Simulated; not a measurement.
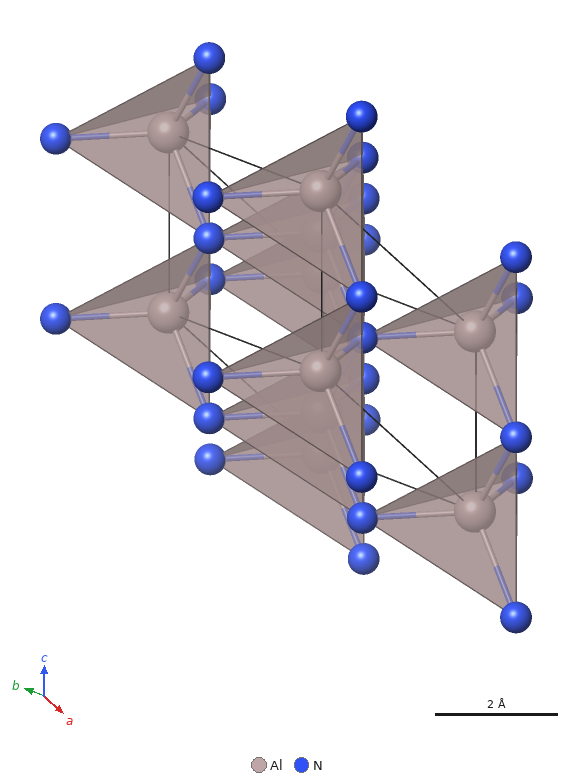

The structure as given in the input (polyhedral view of the cell 2 times as large as that of the calculation, set on its symmetry axes, seen at an oblique angle; polyhedra are completed across the faces of the cell).

Single-point calculation of AlN

The run: single-point calculation of AlN (2 atoms in the cell). Method and program: DFT PBEsol, scalar-relativistic, plane waves, PAW, PAW set soft_1, no spin polarisation.

The structure derives from a Materials Project entry. Figures and captions count atoms from 1; the log counts them from 0 in places.

**The input**
```yaml
crystal:
  lattice:
    - [0.0, 2.0864464112, 2.2397618115]
    - [2.2397618115, 0.0, 2.2397618115]
    - [2.2397618115, 2.0864464112, 0.0]
  atoms:
    - { symbol: Al, position: [-0.0067599835, 0.0067599835, 0.0067599835] }
    - { symbol: "N", position: [0.763021686, 0.736978314, 0.736978314] }
basis:
  ecutwfc: 520.0
kpoints:
  mp_grid: { grid: [10, 10, 10] }
hamiltonian:
  xc: pbesol
  pseudopotentials: { kind: paw, paw: { folder: soft_1 } }
scf:
  occupations: { method: gaussian, width: 0.05 }
output:
  forces: true
  stress: true
  eigenvalues: true
  write_density: true
  write_potential: true
  elf: true
  volumetric_format: npy
```

Run on 1 thread of Intel Xeon (Granite Rapids), 32 GiB of memory available, shared host.

Command:
```bash
dft run input.yaml --threads 1 --pin off --max-ram 2048MiB --backend cpu --events-out ev --progress --plain --runs-dir out
```

**Log**
```
Warning: [file] the record states the generating functional pbe (its physics header spells it `PBE`), which answers neither for hamiltonian.xc's functional nor for the pbesol family's — results may be inconsistent (PPs are generated against a specific XC)
Warning: [file] the record states the generating functional pbe (its physics header spells it `PBE`), which answers neither for hamiltonian.xc's functional nor for the pbesol family's — results may be inconsistent (PPs are generated against a specific XC)
Engine: dft, x86_64-unknown-linux-gnu
Pseudopotentials: kind: paw
Pseudopotential: Al, paw, valence charge 3, recommended cutoff 420 eV (normal), [file]
Pseudopotential: N, paw, valence charge 5, recommended cutoff 420 eV (normal), [file]
Functional definition: PBEsol
  exchange = pbesol_x
  correlation = pbesol_c
Crystal: 2 atoms, lattice volume = 20.933 Å³
Basis set: ecut = 520 eV, 567 PW (Γ), exchange–correlation on 48×48×48 points (8 copies of the dense FFT grid, shifted against one another)
Bands: 8, of which v1, the nominal top of the filled ones, is band 4 counted from 1 (3 counted from 0)
Symmetry: 2 space group operations
Space group: C2 (ITA 5), of the structure as read, at distance tolerance 2.8e-5 Å
k-points: 282 of 1000 (time reversal used)
Non-local potential: Al, projectors of the file, l = 0: 2, l = 1: 2, l = 2: 1
Non-local potential: N, projectors of the file, l = 0: 2, l = 1: 2, l = 2: 1
PAW form: soft (Blöchl's): semilocal exchange-correlation on the pseudo side does not see the compensation charge
PAW frozen core: Al, regenerated for the run's functional, and the local potential with it (the file was generated under x = pbe(κ = 0.804, μ = 0.2195149727645171), c = pbe(β = 0.06672455060314922))
PAW frozen core: N, regenerated for the run's functional, and the local potential with it (the file was generated under x = pbe(κ = 0.804, μ = 0.2195149727645171), c = pbe(β = 0.06672455060314922))
PAW one-centre angular grid: Al, 110 points (default); XC on 64 Gauss nodes
PAW one-centre angular grid: N, 110 points (default); XC on 64 Gauss nodes
Initial density: superposition of atomic densities (chi_scale 0.1, normalization cell, long waves kept (reshape's long-wave potential 0.00 eV rms))
Initial wavefunctions: pseudopotential atomic-orbital guess
Functional: x = pbesol(κ = 0.804, μ = 0.12345679012345678), c = pbesol(β = 0.046)
SCF iter   1: F=—  HF=-907.200685 eV  |F-HF|=—  |Δ(HF+E_count)|=         —  Δρ=1.31e-1  dr2=4.41e0  ethr=3.10e-3  ⟨swp⟩=4.3  Hψ=16364  notcnv=0
preconditioner: auto → none  [insulator: Δε(μ)=4.963 eV  Ē_g=16.369 eV  σ=0.050 eV  W_gap=1.00  n_scr=0 (ndim 8)  ℏωp=23.0 eV  f_vac=0.000  D(μ)=0.00/eV (n_scr^D=0)  ε∞_Penn≈3.0]
SCF iter   2: F=—  HF=-906.056410 eV  |F-HF|=—  |Δ(HF+E_count)|=    1.14e0  Δρ=7.47e-2  dr2=7.02e-1  ethr=3.10e-3  ⟨swp⟩=3.0  Hψ=7513  notcnv=0
SCF iter   3: F=—  HF=-905.853446 eV  |F-HF|=—  |Δ(HF+E_count)|=   2.03e-1  Δρ=2.24e-2  dr2=5.32e-2  ethr=3.10e-3  ⟨swp⟩=2.3  Hψ=5286  notcnv=0
SCF iter   4: F=—  HF=-905.839195 eV  |F-HF|=—  |Δ(HF+E_count)|=   1.43e-2  Δρ=1.07e-3  dr2=1.20e-4  ethr=6.65e-4  ⟨swp⟩=2.0  Hψ=3850  notcnv=0
SCF iter   5: F=—  HF=-905.839155 eV  |F-HF|=—  |Δ(HF+E_count)|=   3.98e-5  Δρ=3.17e-4  dr2=5.60e-6  ethr=1.51e-6  ⟨swp⟩=2.2  Hψ=3300  notcnv=0
SCF iter   6: F=—  HF=-905.839146 eV  |F-HF|=—  |Δ(HF+E_count)|=   9.18e-6  Δρ=4.11e-5  dr2=1.89e-7  ethr=7.00e-8  ⟨swp⟩=2.6  Hψ=3284  notcnv=0
SCF iter   7: F=-905.839146 eV  HF=-905.839146 eV  |F-HF|=4.03e-10  |Δ(HF+E_count)|=   4.70e-8  Δρ=5.64e-6  dr2=3.03e-9  ethr=1.25e-9  ⟨swp⟩=8.0  Hψ=13140  notcnv=0
SCF 1 converged in 7 iterations: F = -905.839146 eV  dr2 = 3.03e-9
  greatest PAW one-centre occupation: 0.787 electrons in one spin orbital (limit 2), on the N atom at site 1 (counted from 0), in its partial waves of l = 0
SCF converged after 7 iterations
Free energy (F): -905.839146 eV
Harris-Foulkes:  -905.839146 eV  (|F-HF|=4.03e-10)
Internal energy: -905.839146 eV  (E = F + TS)
E sigma→0 (E₀):  -905.839146 eV
Fermi energy:    8.490261 eV
--- Per-component energies (eV) ---
  E_band       = 14.259516
  E_kinetic    = 155.812448
  E_local      = -208.453468  (includes V_loc(G=0)·N_el)
  E_nonlocal   = 45.003041
  E_hartree    = 76.222311
  E_xc         = -97.917420
  E_vxc        = -106.398759  (∫ρ·V_xc dr)
  E_paw        = -580.400219  (= ΣΔE_a)
  E_vpaw       = -24.148664  (= ΣTr[D̂ρ^β])
  E_aug_tail   = -0.000027  (compensation charges beyond the density's cutoff)
  E_ewald      = -296.153050
  E_core_change = 0.047238  (= ΣΔE_core)
  E_smearing   = -0.000000  (= −TS)
  E_closure    = -0.000000  (closes the sum)
  Σ components = -905.839146   (vs F -905.839146, Δ=0.00e0)
--- Forces (eV/Å), atoms counted from 1 ---
  atom   1  Al    -1.28974706     0.00000000     0.00000000
  atom   2  N      1.28972966     0.00000000     0.00000000
  max |Σ_I F_I| component: 1.74e-5 eV/Å
--- Stress (GPa, compression-positive) ---
       -2.352368       0.000000       0.000000
        0.000000       6.040433      -6.021497
        0.000000      -6.021484      -0.875388
  P = ⅓ Tr σ = 0.9376 GPa (9.376 kbar)
--- Band table (eV; the first three rows and the last of 282) ---
  k-point 0: bands = ["-8.0947", "6.6042", "6.7557", "7.1317", "10.8703", "19.2037", "19.2989", "19.3060"]
  k-point 1: bands = ["-7.9468", "5.8702", "6.6466", "7.0753", "11.5112", "18.7867", "19.4034", "19.4489"]
  k-point 2: bands = ["-7.5254", "4.3003", "6.4694", "6.9765", "12.6059", "17.8653", "19.0039", "19.7250"]
  k-point 281: bands = ["-5.4876", "1.6668", "5.2595", "5.2688", "10.1491", "15.5966", "20.1142", "21.5627"]
```

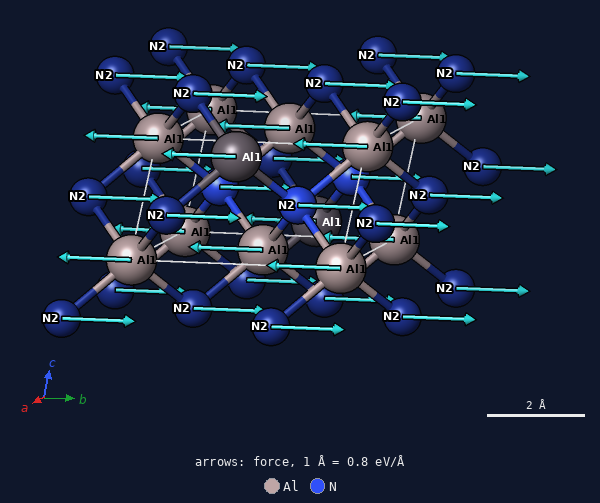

Forces on the atoms as teal arrows (ball-and-stick view of the cell 2 times as large as that of the calculation, set on its symmetry axes, seen slightly off an axis; neighbours outside the cell are drawn fainter; atoms are numbered from 1 in the order of the input). The largest act on Al1 (1.29 eV/Å); N2 (1.29 eV/Å). The geometry is not a stationary point of this energy.

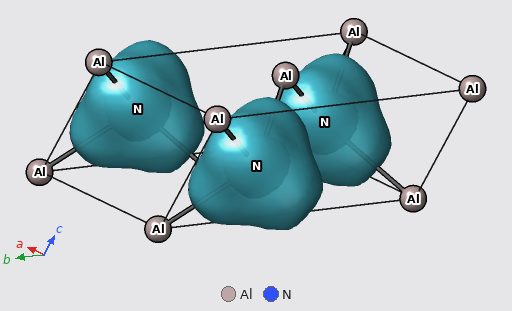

Isosurface of the electron localisation function at 0.75 (cyan), seen at an oblique angle. Only the valence region is drawn (cores and ρ < 0.01 e/Å³ removed). Sticks mark near contacts. The outline is the cell set on symmetry axes. Values along some short contacts: Al–N (1.85 Å): the ELF is about 0.85 at the midpoint. Al–N (1.95 Å): the ELF is about 0.85 at the midpoint. The fields are those of the smooth PAW valence density.

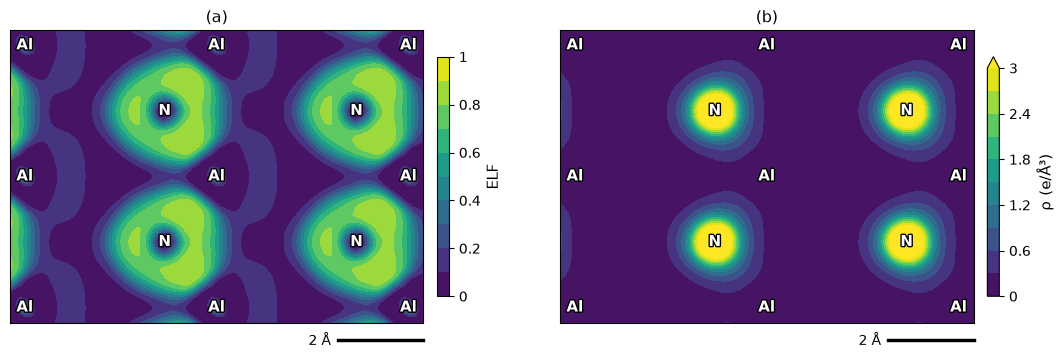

(a) ELF; (b) valence electron density on the (100) plane of the conventional cell. Al–N (1.95 Å): ρ at the midpoint is about 0.61 e/Å³; the ELF is about 0.85 at the midpoint. Away from the nuclei the density in this plane falls to 0.05 e/Å³ at its lowest.

**Summary**

| quantity | value |
| --- | --- |
| outcome | converged |
| space group (tolerance 0.01 Å) | C2 (5) |
| electrons treated | 8 |
| free energy | −905.8391 eV |
| Fermi energy | 8.490 eV |
| gap on the k-point mesh | 2.72 eV |
| pressure | 0.94 GPa |
| largest force (length of the vector) | 1.290 eV/Å |
| wall time | 4.1 s |
| peak memory | 0.44 GiB |

**Notes**

Warnings of the run: the PAW datasets were made with another functional.
